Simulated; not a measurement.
## Run report: CO$_{2}$, single-point calculation

- system: CO$_{2}$ (6 atoms in the cell)
- method: DFT, r2SCAN, plane waves, PAW, no spin polarisation

The structure derives from an entry of the Crystallography Open Database. The geometry comes from this level: r2SCAN. It belongs to a series of runs on one base structure; here: drawn settings.

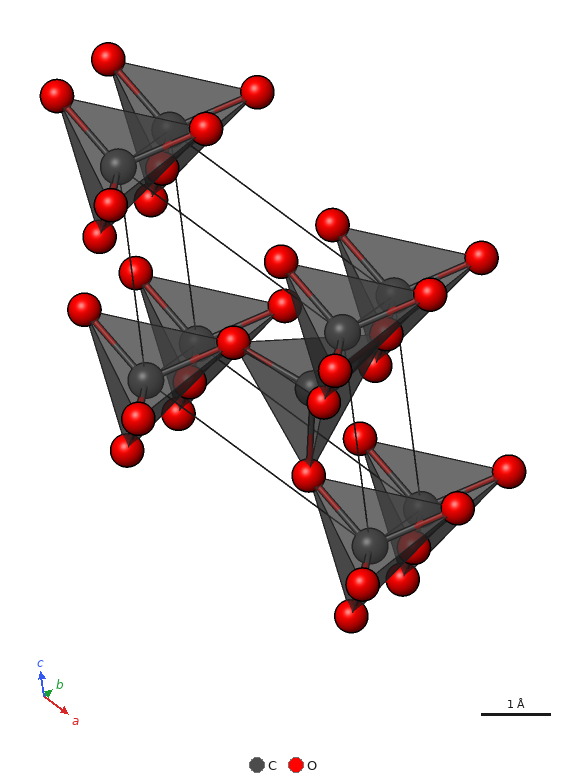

Figure 1. The input geometry (polyhedral view of the cell of the calculation, seen slightly off an axis; polyhedra are completed across the faces of the cell).

Summary

- outcome: converged
- space group (tolerance 0.01 Å): I-42d (122)
- electrons treated: 32
- free energy: −2772.9843 eV
- Fermi energy: 4.955 eV
- gap on the k-point mesh: 8.59 eV
- hardware: 4 threads of Arm Neoverse V1, 24 GiB of memory available, shared host
- wall time: 9.6 s (CPU time 36 s)
- peak memory: 0.49 GiB

Settings noted for this run: drawn settings.

The input
```yaml
crystal:
  lattice:
    - [-1.9548127153, 1.9548127153, 2.9673315043]
    - [1.9548127153, -1.9548127153, 2.9673315043]
    - [1.9548127153, 1.9548127153, -2.9673315043]
  atoms:
    - { symbol: C, position: [0.0, 0.0, 0.0] }
    - { symbol: C, position: [0.75, 0.25, 0.5] }
    - { symbol: O, position: [0.375, 0.2923507872, 0.4173507872] }
    - { symbol: O, position: [0.7076492128, 0.125, 0.0826492128] }
    - { symbol: O, position: [0.875, 0.9576492128, 0.5826492128] }
    - { symbol: O, position: [0.0423507872, 0.625, 0.9173507872] }
kpoints:
  mp_grid: { grid: [6, 6, 6] }
hamiltonian:
  xc: r2scan
scf:
  occupations: { method: fixed }
output:
  optics:
    e_range: [0, 30]
    de: 0.05
    sigma: 0.03
    scissors: 1.0
    scheme: gaussian
    bands: auto
    kdotp_interpolation: "off"
  write_density: true
  write_potential: true
  elf: true
  volumetric_format: npy
```

Run as:
```bash
dft run input.yaml --threads 4 --pin off --max-ram 5529MiB --backend cpu --events-out ev --progress --plain --runs-dir out
```

Output
```
Engine: dft, aarch64-unknown-linux-gnu
Pseudopotentials: kind: paw
Pseudopotential: C, paw, valence charge 4, recommended cutoff 500 eV (meta_gga), C.paw
Pseudopotential: O, paw, valence charge 6, recommended cutoff 500 eV (meta_gga), O.paw
Functional definition: r2SCAN
  parameter k0 = 0.174
  parameter k1 = 0.065
  parameter a1 = 4.9479
  exchange = r2scan_x(k0 = k0, k1 = k1, a1 = a1)
  correlation = r2scan_c
Crystal: 6 atoms, lattice volume = 45.356 Å³
Basis set: ecut = 500 eV, 1147 PW (Γ), exchange–correlation on 120×120×120 points (64 copies of the dense FFT grid, shifted against one another)
Bands: 22, of which v1, the nominal top of the filled ones, is band 16 counted from 1 (15 counted from 0)
Symmetry: 8 space group operations
Space group: I-42d (ITA 122), of the structure as read, at distance tolerance 3.6e-5 Å
k-points: 30 of 216 (time reversal used)
Non-local potential: C, projectors of the file, l = 0: 2, l = 1: 2, l = 2: 1
Non-local potential: O, projectors of the file, l = 0: 2, l = 1: 2, l = 2: 1
PAW form: soft (Blöchl's): semilocal exchange-correlation on the pseudo side does not see the compensation charge
PAW frozen core: C, regenerated for the run's functional (the file was generated under x = pbe(κ = 0.804, μ = 0.2195149727645171), c = pbe(β = 0.06672455060314922))
PAW frozen core: O, regenerated for the run's functional (the file was generated under x = pbe(κ = 0.804, μ = 0.2195149727645171), c = pbe(β = 0.06672455060314922))
PAW one-centre angular grid: C, 302 points (default); XC on 239 of its mesh's 2573 points in the sphere
PAW one-centre angular grid: O, 302 points (default); XC on 160 Gauss nodes
Initial density: superposition of atomic densities (neutral atoms: chi_scale 0, normalization atom), corrected by the library's trained network
Initial wavefunctions: pseudopotential atomic-orbital guess
Functional: x = r2scan, c = r2scan; τ floored in thin density (d = 2e-4 eV/Å³)
SCF iter   1: F=—  HF=-2772.875589 eV  |F-HF|=—  |Δ(HF+E_count)|=         —  Δρ=1.71e-2  dr2=1.06e-1  dr2_τ=7.16e-1  ethr=1.77e-3  ⟨swp⟩=5.2  Hψ=2678  notcnv=0  defer=114
preconditioner: auto → none  [insulator: Δε(μ)=8.735 eV  Ē_g=20.654 eV  n_scr=14 (ndim 8)  ℏωp=31.2 eV  f_vac=0.029  ε∞_Penn≈3.3]
SCF iter   2: F=—  HF=-2772.984319 eV  |F-HF|=—  |Δ(HF+E_count)|=   1.09e-1  Δρ=7.36e-3  dr2=6.57e-3  dr2_τ=4.96e-3  ethr=3.33e-4  ⟨swp⟩=2.1  Hψ=1399  notcnv=0  defer=114
SCF iter   3: F=—  HF=-2772.984040 eV  |F-HF|=—  |Δ(HF+E_count)|=   2.79e-4  Δρ=3.09e-3  dr2=1.15e-3  dr2_τ=1.76e-4  ethr=2.05e-5  ⟨swp⟩=2.0  Hψ=1021  notcnv=0  defer=119
SCF iter   4: F=—  HF=-2772.984306 eV  |F-HF|=—  |Δ(HF+E_count)|=   2.66e-4  Δρ=1.21e-3  dr2=1.69e-4  dr2_τ=2.49e-5  ethr=3.59e-6  ⟨swp⟩=2.0  Hψ=675  notcnv=0  defer=119
SCF iter   5: F=—  HF=-2772.984330 eV  |F-HF|=—  |Δ(HF+E_count)|=   2.40e-5  Δρ=2.08e-4  dr2=5.43e-6  dr2_τ=7.54e-7  ethr=5.29e-7  ⟨swp⟩=2.7  Hψ=1112  notcnv=0  defer=86
SCF iter   6: F=—  HF=-2772.984328 eV  |F-HF|=—  |Δ(HF+E_count)|=   2.46e-6  Δρ=2.26e-5  dr2=5.62e-8  dr2_τ=1.12e-8  ethr=1.70e-8  ⟨swp⟩=2.7  Hψ=1117  notcnv=0  defer=58
SCF iter   7: F=—  HF=-2772.984329 eV  |F-HF|=—  |Δ(HF+E_count)|=   1.20e-6  Δρ=1.75e-6  dr2=2.77e-10  dr2_τ=7.41e-11  ethr=1.76e-10  ⟨swp⟩=2.6  Hψ=1031  notcnv=0  defer=58
SCF iter   8: F=-2772.984329 eV  HF=-2772.984329 eV  |F-HF|=9.09e-13  |Δ(HF+E_count)|=  5.11e-10  Δρ=1.58e-7  dr2=2.66e-12  dr2_τ=6.55e-13  ethr=1.00e-12  ⟨swp⟩=7.8  Hψ=3019  notcnv=0
SCF 1 converged in 8 iterations: F = -2772.984329 eV  dr2 = 2.66e-12
  greatest PAW one-centre occupation: 0.873 electrons in one spin orbital (limit 2), on the O atom at site 5 (counted from 0), in its partial waves of l = 0
```

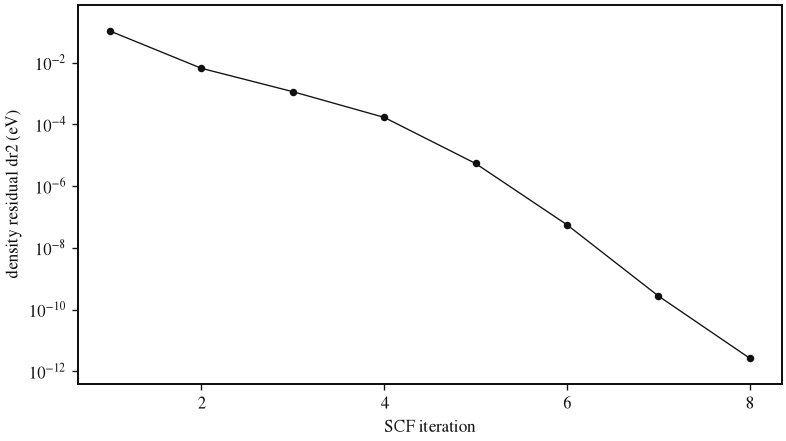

Figure 2. Convergence of the self-consistent field: density residual dr2 against the SCF iteration. The residual falls at every step.

```
NSCF: frozen V_eff on 30 k-points
NSCF: frozen V_eff on 1 k-points
NSCF: frozen V_eff on 1 k-points
NSCF: frozen V_eff on 1 k-points
SCF converged after 8 iterations
Free energy (F): -2772.984329 eV
Harris-Foulkes:  -2772.984329 eV  (|F-HF|=9.09e-13)
Internal energy: -2772.984329 eV  (E = F + TS)
E sigma→0 (E₀):  -2772.984329 eV
Fermi energy:    4.955064 eV
--- Per-component energies (eV) ---
  E_band       = -130.386370
  E_kinetic    = 887.792976
  E_local      = -1734.123725  (includes V_loc(G=0)·N_el)
  E_nonlocal   = 241.517037
  E_hartree    = 576.041722
  E_xc         = -384.173800
  E_vxc        = -549.339230  (∫ρ·V_xc dr)
  E_paw        = -842.972099  (= ΣΔE_a)
  E_vpaw       = -163.055433  (= ΣTr[D̂ρ^β])
  E_aug_tail   = 0.004429  (compensation charges beyond the density's cutoff)
  E_vtau       = 34.734131  (kinetic-family band-sum trace: ∫τ·v_τ [+ j·A + Jᵃ·Aᵃ] dr)
  E_ewald      = -1516.893557
  E_core_change = -0.177311  (= ΣΔE_core)
  E_smearing   = -0.000000  (= −TS)
  E_closure    = -0.000000  (closes the sum)
  Σ components = -2772.984329   (vs F -2772.984329, Δ=0.00e0)
--- Band table (eV; the first three rows and the last of 30) ---
  k-point 0: bands = ["-20.3901", "-15.0467", "-15.0467", "-14.3258", "-10.1932", "-4.9775", "-4.9775", "-3.6353", "0.2426", "1.0404", "2.3527", "3.6456", "3.6456", "4.1304", "4.1304", "4.5771", "13.5497", "15.2678", "15.4384", "15.4384", "18.5372", "18.7446"]
  k-point 1: bands = ["-20.1320", "-15.6763", "-15.1036", "-14.4784", "-9.5533", "-5.3556", "-4.5988", "-3.3186", "-0.0413", "1.5093", "2.5629", "3.1950", "3.8107", "3.8838", "3.9372", "4.3271", "13.8475", "15.3530", "15.7259", "15.8495", "18.4365", "18.7097"]
  k-point 2: bands = ["-19.3927", "-16.9482", "-15.1792", "-14.8284", "-8.2556", "-6.0870", "-3.7280", "-2.8764", "-0.3714", "1.5953", "2.0396", "2.7280", "3.7963", "3.8194", "4.3543", "4.3907", "14.3269", "15.1811", "16.1153", "16.4534", "17.9255", "18.5184"]
  k-point 29: bands = ["-18.2457", "-18.2457", "-15.3244", "-15.3244", "-5.9612", "-5.9612", "-3.6005", "-3.6005", "1.5213", "1.5213", "1.6966", "1.6966", "2.0198", "2.0198", "4.9149", "4.9149", "14.9164", "14.9164", "16.8497", "16.8497", "17.4390", "17.4390"]
```

File rho_z.tsv
```
# z_ang	rho[e/angstrom^3]
# format = dft-planar-average/11
# lattice	-1.954812715	1.954812715	2.967331504
# lattice	1.954812715	-1.954812715	2.967331504
# lattice	1.954812715	1.954812715	-2.967331504
# sites	6
# site	6	0.000000000	0.000000000	0.000000000
# site	6	0.000000000	1.954812715	1.483665752
# site	8	0.654278893	0.977406358	0.741832876
# site	8	-0.977406358	1.300533822	2.225498628
# site	8	1.300533822	0.977406358	3.709164380
# site	8	2.932219073	0.654278893	-0.741832876
0.000000	8.820999e-1
0.135186	8.656951e-1
0.270371	8.204078e-1
0.405557	7.565208e-1
0.540743	6.861766e-1
0.675928	6.196086e-1
0.811114	5.661728e-1
0.946299	5.358204e-1
1.081485	5.358204e-1
1.216671	5.661728e-1
1.351856	6.196086e-1
1.487042	6.861766e-1
1.622228	7.565208e-1
1.757413	8.204078e-1
1.892599	8.656951e-1
2.027785	8.820999e-1
2.162970	8.656951e-1
2.298156	8.204078e-1
2.433342	7.565208e-1
2.568527	6.861766e-1
2.703713	6.196086e-1
2.838898	5.661728e-1
2.974084	5.358204e-1
3.109270	5.358204e-1
3.244455	5.661728e-1
3.379641	6.196086e-1
3.514827	6.861766e-1
3.650012	7.565208e-1
3.785198	8.204078e-1
3.920384	8.656951e-1
```

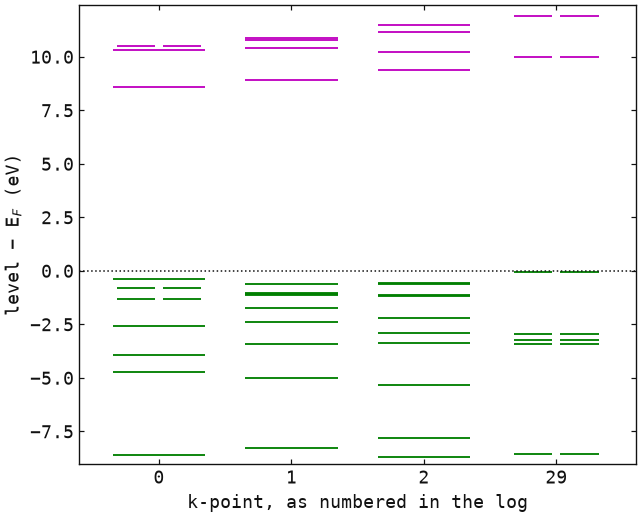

Figure 3. Kohn–Sham levels near the Fermi level (dotted) at the few k-points that the log prints; levels within 0.02 eV of each other stand side by side. Among these points the highest filled and lowest empty levels are 8.63 eV apart; the gap on the full mesh, 8.59 eV, has an edge at a point that isn't printed.
